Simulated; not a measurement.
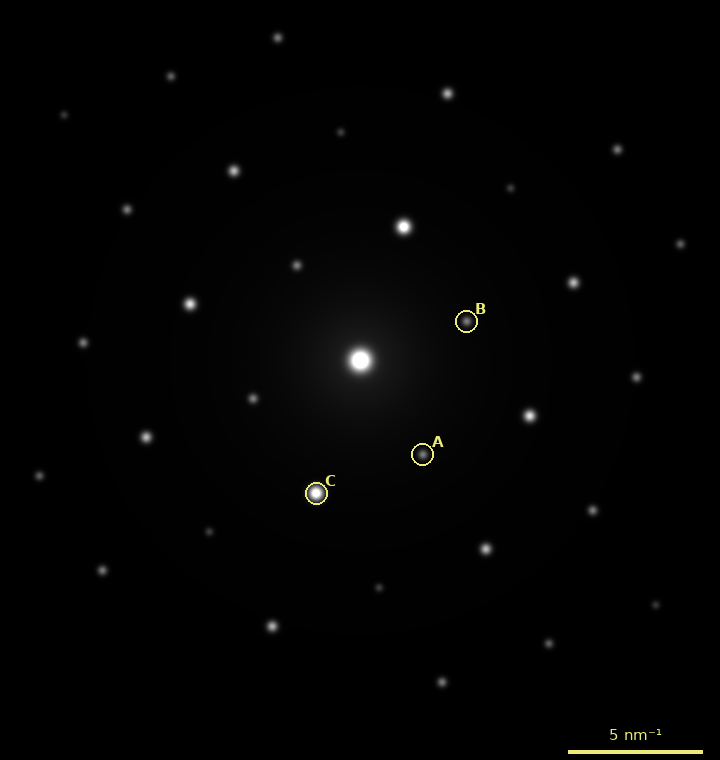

Simulated selected-area electron diffraction pattern (300 kV, kinematic approximation, thin crystal, B = 0.8 Å² for all atoms). The zone axis points towards the electron source and the pattern is seen from the source side.

The sample is TiO2, space group I4_1/amd (No. 141), a = 3.804 Å, c = 9.614 Å. Structure: the input geometry of an electronic-structure calculation (not necessarily at equilibrium).

```
atom  site  symmetry       x       y       z
  Ti    4a      -4m2  0.0000  0.0000  0.0000
   O    8e      2mm.  0.0000  0.0000  0.2076
```

Spot A is indexed -1 1 2 and spot B -1 -1 2.

**Index the other marked spot.**

C = A − B = 0 2 0 (d = 1.902 Å).

**Find the zone axis.**

The cross product of A and B is parallel to [201]; every spot obeys hu + kv + lw = 0.

**What are the spacings of A and B and the angle between them?**

d(A) = 2.347 Å, d(B) = 2.347 Å, and the angle is 76.2°.

The run behind this (6 atoms in its input) needed 9.4 s (wall time) on 2 threads (processor not recorded). The program was a development build.
